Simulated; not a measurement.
**KF: density, localisation and related maps**

```yaml
crystal:
  lattice:
    - [0.00083, 5.30618, 5.30800]
    - [5.30624, 0.00134, 5.30751]
    - [5.30554, 5.30498, 0.00199]
  atoms:
    - { symbol: K, position: [0.00240, 0.00175, 0.00245] }
    - { symbol: F, position: [0.25240, 0.25175, 0.25246] }
    - { symbol: K, position: [0.00240, 0.00176, 0.50246] }
    - { symbol: F, position: [0.25240, 0.25175, 0.75246] }
    - { symbol: K, position: [0.00240, 0.50175, 0.00246] }
    - { symbol: F, position: [0.25241, 0.75176, 0.25246] }
    - { symbol: K, position: [0.00241, 0.50176, 0.50245] }
    - { symbol: F, position: [0.25240, 0.75174, 0.75246] }
    - { symbol: K, position: [0.50240, 0.00174, 0.00247] }
    - { symbol: F, position: [0.75240, 0.25174, 0.25246] }
    - { symbol: K, position: [0.50240, 0.00174, 0.50246] }
    - { symbol: F, position: [0.75239, 0.25177, 0.75246] }
    - { symbol: K, position: [0.50240, 0.50175, 0.00246] }
    - { symbol: F, position: [0.75241, 0.75173, 0.25247] }
    - { symbol: K, position: [0.50240, 0.50176, 0.50246] }
    - { symbol: F, position: [0.75240, 0.75174, 0.75246] }
```

Space group Fm-3m (the run itself found P1); a cell that goes back to a database of computed crystals (as listed there, or changed since), not necessarily the ambient phase; started from the database structure prototype, which need not be the ambient phase; changed on purpose from its base cell (shaken).

Computed with DFT, PBEsol, plane waves, PAW.

Core electrons are frozen (PAW), and the valence fields are smoothed inside the atomic spheres.

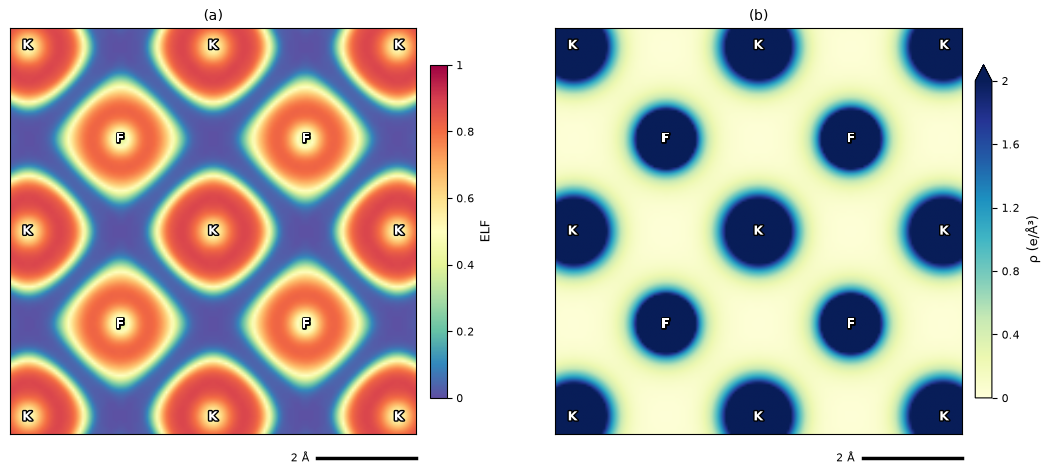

Figure 1. (a) ELF; (b) valence electron density on the (101) plane of the calculation cell.

**Describe what can be read from this map.**

The plane passes through K and F nuclei.
K–F (2.65 Å): the density is about 0.13 e/Å³ at the midpoint; the ELF is about 0.05 at the midpoint: a closed-shell, largely ionic contact.
Between the atoms the lowest density in this plane is 0.02 e/Å³.
The features right at K lie inside the PAW spheres, where the map follows smoothed inner orbitals and isn't to be read closely.

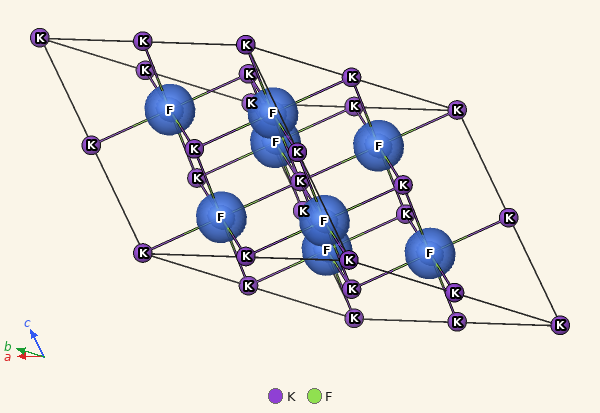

Figure 2. Isosurface of the electron localisation function at 0.75 (blue), seen at an oblique angle. Core shells and regions of very low density are left out. Sticks mark near contacts.

**What do the ELF domains correspond to?**

The ELF exceeds this value in eight regions wrapped around F (the valence shell of each), counted in one cell of 16 atoms. Regions shared between cells count once.

**Does the calculation make it a metal, or give it a gap?**

It is gapped, with a Kohn–Sham gap of 6.2 eV on the k-point mesh, an upper bound to the gap of this method.

Cost: the PBEsol relaxation behind this (16 atoms in its input) needed 2 min of wall time on one NVIDIA H100 GPU, with 2 threads of AMD EPYC 7R13 (Zen 3). The host was shared, and the program was a development build.
